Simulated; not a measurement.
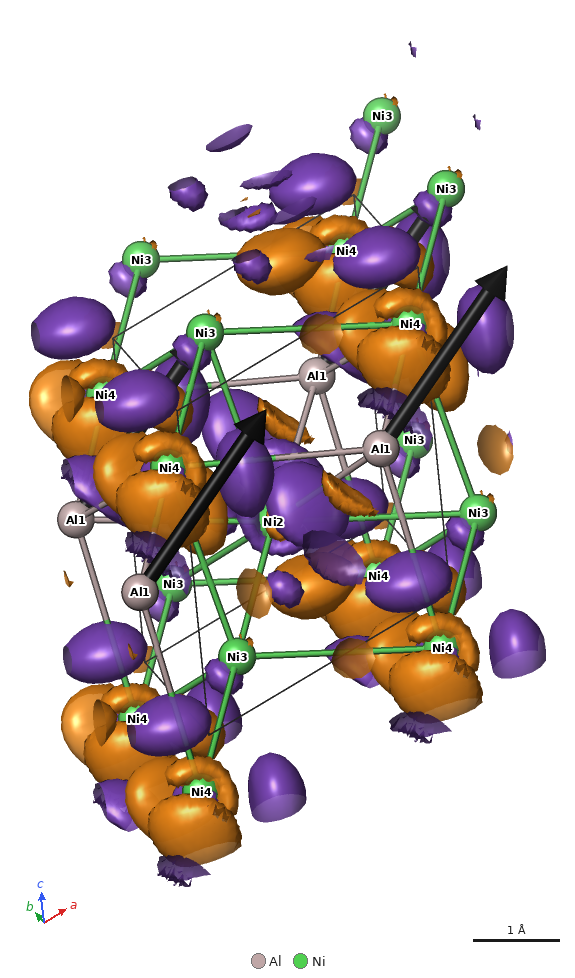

Figure. AlNi₃. Al1 was moved by 0.15 Å along [1 −1 1] in the axes of the cell drawn (arrow, not to scale). Change of the density less the rigid motion of the neutral atom's own density: orange surfaces at +0.008 and purple ones at −0.008 e/Å³, in the cell of the calculation (origin moved) seen slightly off an axis.

Space group Fm-3m; computed without spin polarisation. The cell comes from a database of computed structures, not from a measurement.

Computed with DFT PBEsol, scalar-relativistic, plane waves, PAW.

The plotted fields are those of the smooth pseudo-waves, so they aren't physical inside the PAW spheres.

Input file:

```
crystal:
  lattice:
    - [0.0, 2.8018887551, 2.8018887551]
    - [2.8018887551, 0.0, 2.8018887551]
    - [2.8018887551, 2.8018887551, 0.0]
  atoms:
    - { symbol: Al, position: [0.526767658, 0.473232342, 0.526767658] }
    - { symbol: Ni, position: [0.25, 0.25, 0.25] }
    - { symbol: Ni, position: [0.0, 0.0, 0.0] }
    - { symbol: Ni, position: [0.75, 0.75, 0.75] }
basis:
  ecutwfc: 500
  fft_grid_basis: typed
kpoints:
  mp_grid: { grid: [10, 10, 10] }
hamiltonian:
  xc: pbesol
scf:
  occupations: { method: gaussian, width: 0.05 }
output:
  forces: true
  stress: true
  eigenvalues: true
  bader: true
  write_density: true
  volumetric_format: npy
```

Command:

```sh
dft run input.yaml --threads 1 --pin off --max-ram 2560MiB --backend cpu --events-out ev --progress --plain --runs-dir out
```

The picture shows the cell of the calculation (origin moved) (a = 3.96 Å, b = 3.96 Å, c = 3.96 Å, α = 60.00°, β = 60.00°, γ = 60.00°).

**Describe the electronic response.**

About 0.08 e is rearranged in the cell. Outside the cores the largest gain lies at the edge of the masked core of Ni, and the largest loss, 0.015 e/Å³, lies 1.0 Å from a nickel nucleus and 1.6 Å from an aluminium one.

**What restoring force does the calculation give for this move?**

The force on it changes by 1.37 eV/Å along the move, against it: a stiffness of about 9.1 eV/Å² for this sublattice shift.

Run times: 54 s (moved atom) and 37 s (base cell), on 1 thread of Arm Neoverse V1, on a shared host.
